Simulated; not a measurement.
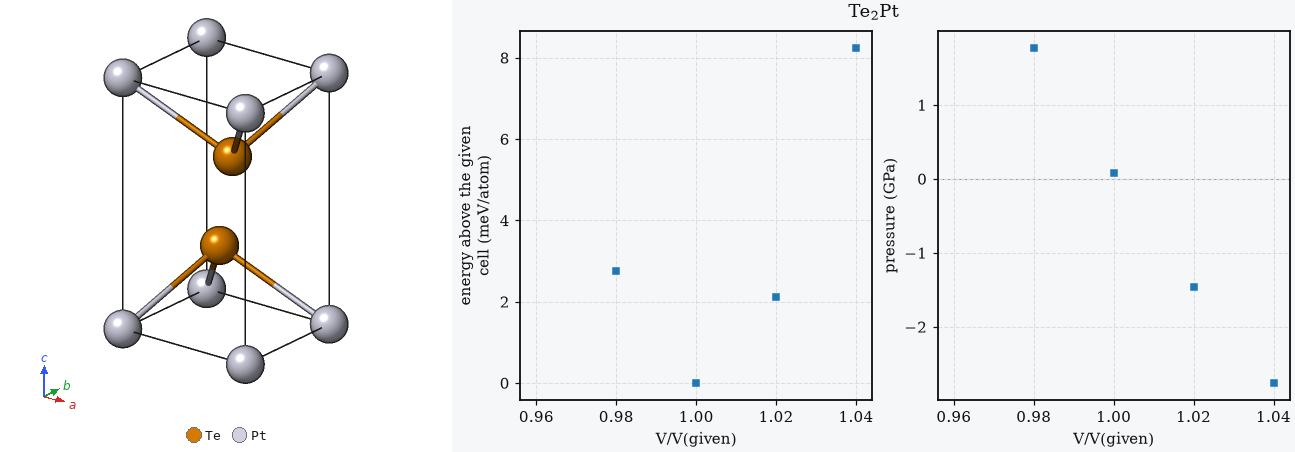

Plotted: energy above the given cell and pressure against V/V(given) for Te₂Pt, space group P-3m1 (No. 164). The conventional cell is drawn beside the plot.

Structure:
```
CELL_PARAMETERS angstrom
4.03238 0.00000 0.00000
-2.01619 3.49214 0.00000
0.00000 0.00000 4.99334
ATOMIC_POSITIONS crystal
Te 0.33333 0.66667 0.27269
Te 0.66667 0.33333 0.72731
Pt 0.00000 0.00000 0.00000
```

How it was computed, with an electronic-structure code: plane-wave density functional theory, PAW datasets, Gaussian smearing 0.05 eV: equation of state, the given zero-pressure cell scaled in volume with shape and atoms relaxed (as far as symmetry leaves them free). Level: RPBE with D4, no spin polarisation. The state reached is without moments.

exact exchange fraction 0; fraction rule fixed; exchange screening 0 1/Å; wave cutoff 420 eV; k mesh 8×8×6.

V(given) is 23.44 Å³/atom.

The point at V/V(given) 0.96 is left out of the plot. What does the calculation give there?

| V/V(given) | energy above the given cell (meV/atom) | pressure (GPa) |
| --- | --- | --- |
| 0.96 | 10.59 | 3.72 |

Note: no spin-orbit coupling, which matters for these elements.

Cost: 5 of the runs behind this (inputs of 3 atoms) took 5.4 to 6.8 s of wall time each (median 5.7 s), on 4 threads of Arm Neoverse V2. Launch command: `dft run input.yaml --threads 4 --pin off --max-ram 8192MiB --backend cpu --events-out ev --progress --plain --runs-dir out`. The hosts were shared, so the times are rough. The program was a development build.
